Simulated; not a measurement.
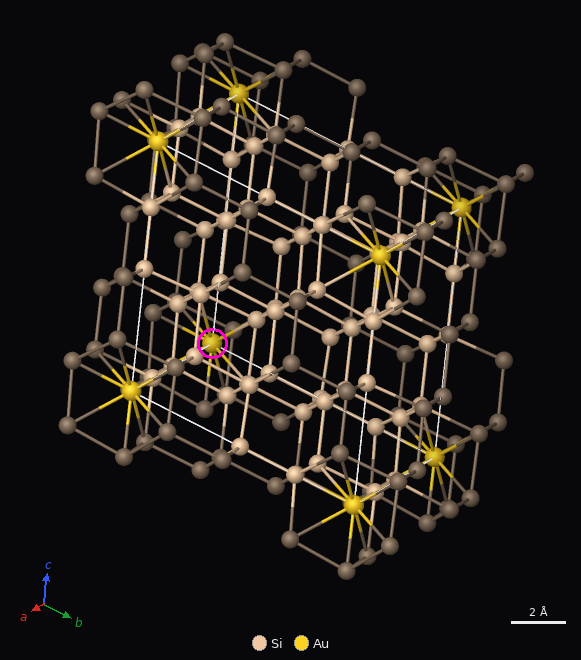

Crystal structure, ball-and-stick style, seen slightly off an axis. One simulation cell is framed, with atoms on its boundary repeated. The first bonded neighbours in the surrounding cells are also shown, in fainter colours.

Treated as bonds: Au–Si up to 3.21 Å, Si–Si up to 2.58 Å (cut-off distances).

The composition is Si32Au.

Question: In how many dimensions do the bonds extend?

Answer: The bonds build a three-dimensional framework.

Question: Identify the circled atom and its coordination.

Answer: It is the only gold atom in the cell, bonded to ten Si at about 2.5 to 2.8 Å.

It derives from a structure listed in the Materials Project, repeated into a supercell with a point defect put in. Later steps of the study changed the cell or its atoms. An electronic-structure calculation with the program was run on it.

Timing: the PBE path search behind this (33 atoms in its input) took 1.8 min on 4 threads of Arm Neoverse V2, with a peak memory of 1.7 GiB. The host was shared with other jobs. The program was a development build.
